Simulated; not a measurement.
# Run report: Ti₂C, geometry relaxation (part 2 of 2)

The same run, continued: Ti₂C (Fd-3m, 12 atoms in the cell); DFT r2SCAN, scalar-relativistic, plane waves, PAW, no spin polarisation; cutoff 500 eV, 8×8×8 k-mesh, Gaussian smearing of 0.1 eV. The structure derives from a Materials Project entry. It belongs to a series of runs on one base structure; here: structure listed in a database for this formula (Fd-3m, No. 227).

Geometry of the input (Å; fractional positions):
```
0.0000  4.3125  4.3125
4.3125  0.0000  4.3125
4.3125  4.3125  0.0000
Ti 0.8568  0.3811  0.3811
Ti 0.3811  0.3811  0.3811
Ti 0.3811  0.3811  0.8568
Ti 0.8689  0.3932  0.8689
Ti 0.8689  0.8689  0.8689
Ti 0.3932  0.8689  0.8689
Ti 0.8689  0.8689  0.3932
Ti 0.3811  0.8568  0.3811
C  0.6250  0.6250  0.6250
C  0.1250  0.6250  0.6250
C  0.6250  0.6250  0.1250
C  0.6250  0.1250  0.6250
```

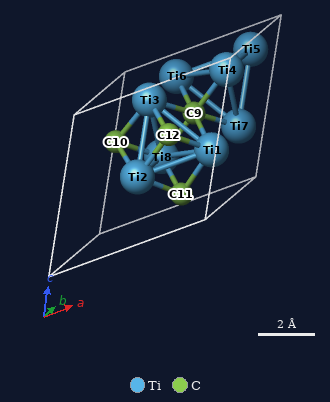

The geometry at step 4 of the log (ball-and-stick view of the cell of the calculation, seen slightly off an axis; atoms are numbered from 1 in the order of the input).

Output, continued
```
--- Forces (eV/Å), atoms counted from 1 ---
  atom   1  Ti     0.00005245    -0.00005245    -0.00005245
  atom   2  Ti     0.00005245     0.00005245     0.00005245
  atom   3  Ti    -0.00005245    -0.00005245     0.00005245
  atom   4  Ti     0.00005245    -0.00005245     0.00005245
  atom   5  Ti    -0.00005245    -0.00005245    -0.00005245
  atom   6  Ti    -0.00005245     0.00005245     0.00005245
  atom   7  Ti     0.00005245     0.00005245    -0.00005245
  atom   8  Ti    -0.00005245     0.00005245    -0.00005245
  atom   9  C     -0.00000000     0.00000000    -0.00000000
  atom  10  C     -0.00000000     0.00000000    -0.00000000
  atom  11  C     -0.00000000    -0.00000000     0.00000000
  atom  12  C     -0.00000000     0.00000000    -0.00000000
  max |Σ_I F_I| component: 1.04e-17 eV/Å
--- Stress (GPa, compression-positive) ---
       -0.000953       0.000000       0.000000
        0.000000      -0.000953       0.000000
        0.000000       0.000000      -0.000953
  P = ⅓ Tr σ = -0.0010 GPa (-0.010 kbar)
--- Band table (eV; the first three rows and the last of 29) ---
  k-point 0: bands = ["-46.0394", "-45.9626", "-45.9517", "-45.9517", "-45.9517", "-45.9265", "-45.9265", "-45.9265", "-21.5202", "-21.5016", "-21.5016", "-21.5016", "-21.4694", "-21.4331", "-21.4331", "-21.1655", "-21.1655", "-21.1655", "-21.1405", "-21.1405", "-21.1405", "-21.0387", "-21.0387", "-21.0220", "-21.0220", "-21.0220", "-21.0205", "-21.0205", "-21.0205", "-20.9707", "-20.9707", "-20.9707", "0.8690", "2.3626", "2.3626", "2.3626", "7.6271", "7.9127", "7.9127", "7.9127", "9.6063", "9.6063", "10.4104", "10.4104", "10.4104", "10.5123", "10.5123", "10.5123", "10.6494", "11.4518", "11.5239", "11.5239", "12.2602", "12.2602", "12.2602", "13.2646", "13.9410", "13.9410", "13.9410", "14.2838", "14.2838", "15.1303", "15.1303", "15.9049", "15.9049", "15.9049", "16.1037", "16.1037"]
  k-point 1: bands = ["-46.0366", "-45.9637", "-45.9532", "-45.9508", "-45.9508", "-45.9275", "-45.9275", "-45.9268", "-21.5115", "-21.4939", "-21.4939", "-21.4878", "-21.4601", "-21.4239", "-21.4239", "-21.1727", "-21.1661", "-21.1661", "-21.1442", "-21.1442", "-21.1364", "-21.0447", "-21.0447", "-21.0323", "-21.0276", "-21.0276", "-21.0247", "-21.0210", "-21.0210", "-20.9870", "-20.9722", "-20.9722", "0.9206", "2.3233", "2.3631", "2.3631", "7.6946", "7.8842", "7.9903", "7.9903", "9.5965", "9.5965", "10.0818", "10.3807", "10.3807", "10.4516", "10.4516", "10.5385", "10.9289", "11.5473", "11.6420", "11.6420", "12.2245", "12.2578", "12.2578", "13.2096", "13.8759", "13.9731", "13.9731", "14.2044", "14.2044", "15.0583", "15.0583", "15.6510", "15.6510", "15.8553", "15.8560", "16.0891"]
  k-point 2: bands = ["-46.0289", "-45.9695", "-45.9546", "-45.9481", "-45.9481", "-45.9302", "-45.9302", "-45.9275", "-21.4898", "-21.4734", "-21.4734", "-21.4588", "-21.4249", "-21.4002", "-21.4002", "-21.1927", "-21.1755", "-21.1755", "-21.1457", "-21.1457", "-21.1248", "-21.0682", "-21.0682", "-21.0626", "-21.0395", "-21.0395", "-21.0365", "-21.0278", "-21.0167", "-21.0167", "-20.9768", "-20.9768", "1.0617", "2.2117", "2.3642", "2.3642", "7.8163", "7.8862", "8.2069", "8.2069", "9.5657", "9.5657", "9.6469", "10.1478", "10.1478", "10.4790", "10.4790", "10.6043", "11.2398", "11.7565", "11.8952", "11.8952", "12.1526", "12.2623", "12.2623", "13.0758", "13.7193", "14.0306", "14.0306", "14.0485", "14.0485", "14.8937", "14.8937", "15.2310", "15.2310", "15.4269", "15.7340", "15.8915"]
  k-point 28: bands = ["-45.9917", "-45.9917", "-45.9598", "-45.9598", "-45.9360", "-45.9360", "-45.9312", "-45.9312", "-21.4104", "-21.4104", "-21.3853", "-21.3853", "-21.2941", "-21.2941", "-21.2833", "-21.2833", "-21.2582", "-21.2582", "-21.2183", "-21.2183", "-21.0990", "-21.0990", "-21.0914", "-21.0914", "-21.0749", "-21.0749", "-21.0626", "-21.0626", "-21.0275", "-21.0275", "-21.0119", "-21.0119", "1.6936", "1.6936", "2.3407", "2.3407", "8.3364", "8.3364", "8.7168", "8.7168", "9.3793", "9.3793", "9.4657", "9.4657", "10.1267", "10.1267", "10.3123", "10.3123", "11.5864", "11.5864", "11.9589", "11.9589", "12.7748", "12.7748", "12.7836", "12.7836", "13.3180", "13.3180", "13.5065", "13.5065", "14.0662", "14.0662", "14.6462", "14.6462", "14.9084", "14.9084", "15.2991", "15.2991"]
--- Relaxed structure (5 steps of the walk, 5 accepted, 1 SCFs on fresh bases) ---
  F+E_penalty+E_count = -21050.74559697 eV   max|allowed force component| = 5.245e-5 eV/Å   (the final SCF, on the basis selected at the relaxed cell)
  cell:  # Å, volume = 160.1444 Å³
    - [-6.369221321497665e-36, 4.310165204421022, 4.310165204421022]
    - [4.310165204421022, -5.413832156913747e-35, 4.310165204421022]
    - [4.310165204421022, 4.310165204421022, 1.8789184371302485e-34]
  atoms:
    - { symbol: Ti, position: [0.8560534893274891, 0.3813155035575036, 0.38131550355750365] }
    - { symbol: Ti, position: [0.38131550355750365, 0.38131550355750365, 0.38131550355750365] }
    - { symbol: Ti, position: [0.38131550355750365, 0.38131550355750365, 0.856053489327489] }
    - { symbol: Ti, position: [0.8686844964424965, 0.39394651067251085, 0.8686844964424963] }
    - { symbol: Ti, position: [0.8686844964424965, 0.8686844964424965, 0.8686844964424965] }
    - { symbol: Ti, position: [0.39394651067251085, 0.8686844964424965, 0.8686844964424963] }
    - { symbol: Ti, position: [0.8686844964424965, 0.8686844964424965, 0.39394651067251085] }
    - { symbol: Ti, position: [0.38131550355750365, 0.856053489327489, 0.38131550355750365] }
    - { symbol: C, position: [0.6250000000000001, 0.6250000000000001, 0.6250000000000001] }
    - { symbol: C, position: [0.125, 0.6250000000000001, 0.6250000000000002] }
    - { symbol: C, position: [0.6250000000000001, 0.6250000000000001, 0.125] }
    - { symbol: C, position: [0.6250000000000001, 0.125, 0.6250000000000002] }
```

Trajectory as extended XYZ (Å, eV, eV/Å), 6 frames, from step=1 to step=6
```
12
Lattice="0.0000 4.3125 4.3125 4.3125 0.0000 4.3125 4.3125 4.3125 0.0000" Properties=species:S:1:pos:R:3:forces:R:3 step=1 energy=-21050.74345 pressure_GPa=-0.65
Ti    3.2867    5.3383    5.3383    0.0620  -0.0620  -0.0620
Ti    3.2867    3.2867    3.2867    0.0620   0.0620   0.0620
Ti    5.3383    5.3383    3.2867   -0.0620  -0.0620   0.0620
Ti    5.4429    7.4946    5.4429    0.0620  -0.0620   0.0620
Ti    7.4946    7.4946    7.4946   -0.0620  -0.0620  -0.0620
Ti    7.4946    5.4429    5.4429   -0.0620   0.0620   0.0620
Ti    5.4429    5.4429    7.4946    0.0620   0.0620  -0.0620
Ti    5.3383    3.2867    5.3383   -0.0620   0.0620  -0.0620
C     5.3906    5.3906    5.3906    0.0000   0.0000   0.0000
C     5.3906    3.2344    3.2344    0.0000   0.0000   0.0000
C     3.2344    3.2344    5.3906    0.0000   0.0000   0.0000
C     3.2344    5.3906    3.2344    0.0000   0.0000   0.0000
12
Lattice="0.0000 4.3156 4.3156 4.3156 0.0000 4.3156 4.3156 4.3156 0.0000" Properties=species:S:1:pos:R:3:forces:R:3 step=2 energy=-21050.74387 pressure_GPa=-0.35
Ti    3.2935    5.3377    5.3377   -0.0308   0.0308   0.0308
Ti    3.2935    3.2935    3.2935   -0.0308  -0.0308  -0.0308
Ti    5.3377    5.3377    3.2935    0.0308   0.0308  -0.0308
Ti    5.4513    7.4955    5.4513   -0.0308   0.0308  -0.0308
Ti    7.4955    7.4955    7.4955    0.0308   0.0308   0.0308
Ti    7.4955    5.4513    5.4513    0.0308  -0.0308  -0.0308
Ti    5.4513    5.4513    7.4955   -0.0308  -0.0308   0.0308
Ti    5.3377    3.2935    5.3377    0.0308  -0.0308   0.0308
C     5.3945    5.3945    5.3945    0.0000   0.0000   0.0000
C     5.3945    3.2367    3.2367    0.0000   0.0000   0.0000
C     3.2367    3.2367    5.3945    0.0000   0.0000   0.0000
C     3.2367    5.3945    3.2367    0.0000   0.0000   0.0000
12
Lattice="0.0000 4.3078 4.3078 4.3078 0.0000 4.3078 4.3078 4.3078 0.0000" Properties=species:S:1:pos:R:3:forces:R:3 step=3 energy=-21050.74569 pressure_GPa=0.28
Ti    3.2850    5.3306    5.3306   -0.0055   0.0055   0.0055
Ti    3.2850    3.2850    3.2850   -0.0055  -0.0055  -0.0055
Ti    5.3306    5.3306    3.2850    0.0055   0.0055  -0.0055
Ti    5.4390    7.4845    5.4390   -0.0055   0.0055  -0.0055
Ti    7.4845    7.4845    7.4845    0.0055   0.0055   0.0055
Ti    7.4845    5.4390    5.4390    0.0055  -0.0055  -0.0055
Ti    5.4390    5.4390    7.4845   -0.0055  -0.0055   0.0055
Ti    5.3306    3.2850    5.3306    0.0055  -0.0055   0.0055
C     5.3848    5.3848    5.3848    0.0000   0.0000   0.0000
C     5.3848    3.2309    3.2309    0.0000   0.0000   0.0000
C     3.2309    3.2309    5.3848    0.0000   0.0000   0.0000
C     3.2309    5.3848    3.2309    0.0000   0.0000   0.0000
12
Lattice="0.0000 4.3105 4.3105 4.3105 0.0000 4.3105 4.3105 4.3105 0.0000" Properties=species:S:1:pos:R:3:forces:R:3 step=4 energy=-21050.74572 pressure_GPa=-0.05
Ti    3.2873    5.3337    5.3337    0.0025  -0.0025  -0.0025
Ti    3.2873    3.2873    3.2873    0.0025   0.0025   0.0025
Ti    5.3337    5.3337    3.2873   -0.0025  -0.0025   0.0025
Ti    5.4425    7.4890    5.4425    0.0025  -0.0025   0.0025
Ti    7.4890    7.4890    7.4890   -0.0025  -0.0025  -0.0025
Ti    7.4890    5.4425    5.4425   -0.0025   0.0025   0.0025
Ti    5.4425    5.4425    7.4890    0.0025   0.0025  -0.0025
Ti    5.3337    3.2873    5.3337   -0.0025   0.0025  -0.0025
C     5.3881    5.3881    5.3881    0.0000   0.0000   0.0000
C     5.3881    3.2329    3.2329    0.0000   0.0000   0.0000
C     3.2329    3.2329    5.3881    0.0000   0.0000   0.0000
C     3.2329    5.3881    3.2329    0.0000   0.0000   0.0000
12
Lattice="0.0000 4.3102 4.3102 4.3102 0.0000 4.3102 4.3102 4.3102 0.0000" Properties=species:S:1:pos:R:3:forces:R:3 step=5 energy=-21050.74575 pressure_GPa=-0.00
Ti    3.2871    5.3333    5.3333    0.0001  -0.0001  -0.0001
Ti    3.2871    3.2871    3.2871    0.0001   0.0001   0.0001
Ti    5.3333    5.3333    3.2871   -0.0001  -0.0001   0.0001
Ti    5.4421    7.4883    5.4421    0.0001  -0.0001   0.0001
Ti    7.4883    7.4883    7.4883   -0.0001  -0.0001  -0.0001
Ti    7.4883    5.4421    5.4421   -0.0001   0.0001   0.0001
Ti    5.4421    5.4421    7.4883    0.0001   0.0001  -0.0001
Ti    5.3333    3.2871    5.3333   -0.0001   0.0001  -0.0001
C     5.3877    5.3877    5.3877    0.0000   0.0000   0.0000
C     5.3877    3.2326    3.2326    0.0000   0.0000   0.0000
C     3.2326    3.2326    5.3877    0.0000   0.0000   0.0000
C     3.2326    5.3877    3.2326    0.0000   0.0000   0.0000
12
Lattice="0.0000 4.3102 4.3102 4.3102 0.0000 4.3102 4.3102 4.3102 0.0000" Properties=species:S:1:pos:R:3:forces:R:3 step=6 energy=-21050.74560 pressure_GPa=-0.00
Ti    3.2871    5.3333    5.3333    0.0001  -0.0001  -0.0001
Ti    3.2871    3.2871    3.2871    0.0001   0.0001   0.0001
Ti    5.3333    5.3333    3.2871   -0.0001  -0.0001   0.0001
Ti    5.4421    7.4883    5.4421    0.0001  -0.0001   0.0001
Ti    7.4883    7.4883    7.4883   -0.0001  -0.0001  -0.0001
Ti    7.4883    5.4421    5.4421   -0.0001   0.0001   0.0001
Ti    5.4421    5.4421    7.4883    0.0001   0.0001  -0.0001
Ti    5.3333    3.2871    5.3333   -0.0001   0.0001  -0.0001
C     5.3877    5.3877    5.3877    0.0000   0.0000   0.0000
C     5.3877    3.2326    3.2326    0.0000   0.0000   0.0000
C     3.2326    3.2326    5.3877    0.0000   0.0000   0.0000
C     3.2326    5.3877    3.2326    0.0000   0.0000   0.0000
```

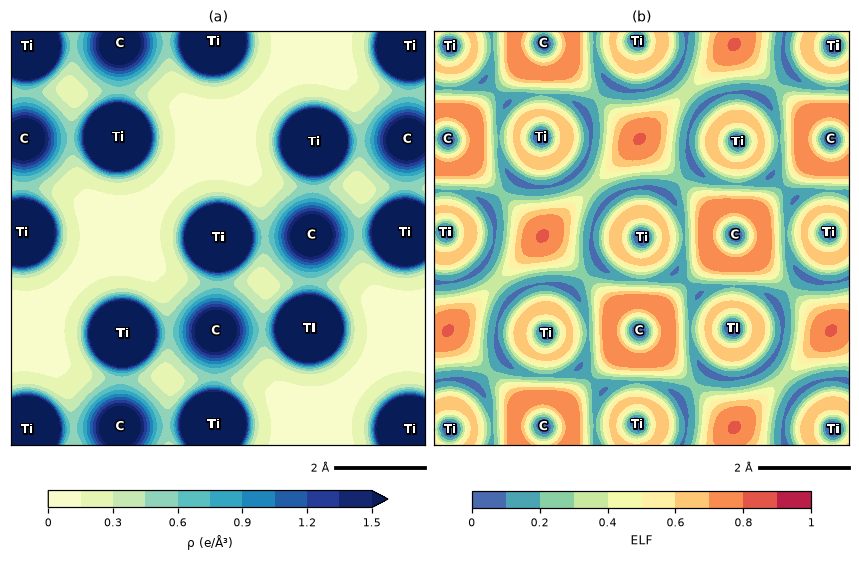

(a) valence charge density (pseudo); (b) ELF on the (010) plane of the conventional cell. Ti–C (2.10 Å): ρ at the midpoint is about 0.56 e/Å³; the ELF is about 0.25 at the midpoint; no shared pair; the contact is polar. Ti–Ti (2.89 Å): ρ is about 0.23 e/Å³ halfway; the ELF is about 0.20 at the midpoint; no localised pair between them. Away from the nuclei the density in this plane falls to 0.13 e/Å³ at its lowest.  The strong features right at Ti lie inside the PAW spheres (semicore, d or f shells) and say nothing about bonding. The plotted fields are those of the smooth pseudo-waves, so they aren't physical inside the PAW spheres.

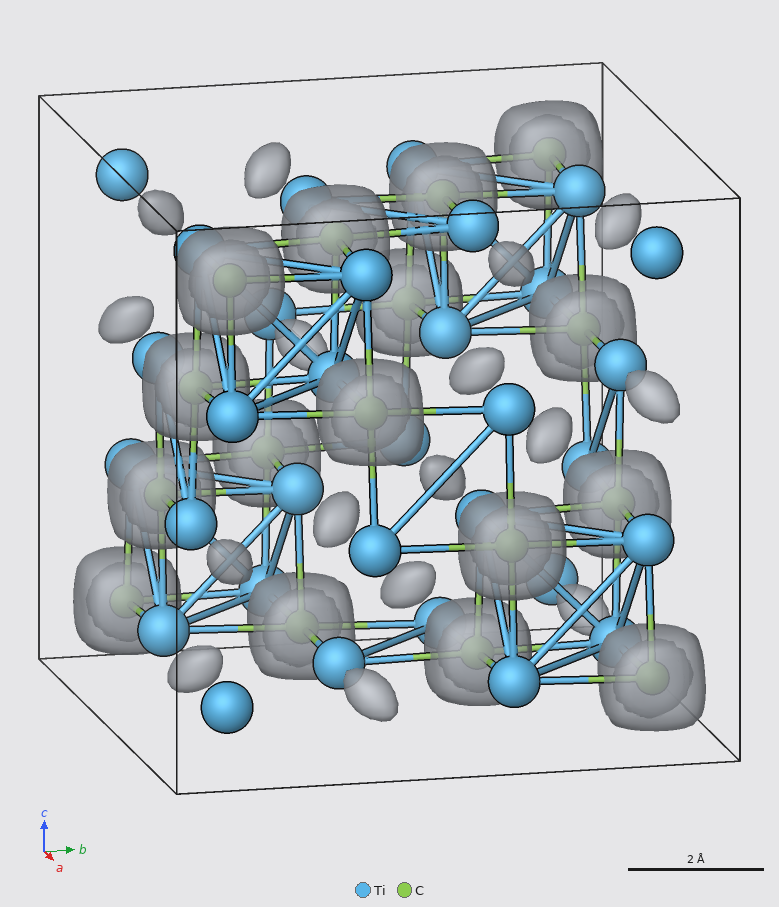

Isosurface of the ELF at 0.75 (grey), seen slightly off an axis. Core shells and regions of very low density are left out. Sticks mark near contacts. The outline is the cell set on symmetry axes. Profiles from the grid: Ti–C (2.10 Å): the ELF is about 0.25 at the midpoint (no shared pair; the contact is polar). Ti–Ti (2.89 Å): the ELF is about 0.20 at the midpoint (no shared electron pair).

Summary

| quantity | value |
| --- | --- |
| outcome | converged |
| space group (tolerance 0.01 Å) | Fd-3m (227) |
| electrons treated | 112 |
| free energy | −21050.7456 eV |
| Fermi energy | 13.100 eV |
| gap on the k-point mesh | none (metallic) |
| pressure | 0.00 GPa |
| final volume | 160.14 Å³ |
| largest force (length of the vector) at the end | under 0.001 eV/Å |
| final cell | a = 6.095 Å, b = 6.095 Å, c = 6.095 Å, α = 60.00°, β = 60.00°, γ = 60.00° |
| hardware | 1 thread of Intel Xeon @ 2.50GHz (Skylake/Cascade Lake), 192 GiB of memory available, shared host |
| wall time | 4.8 min |
| peak memory | 1 GiB |
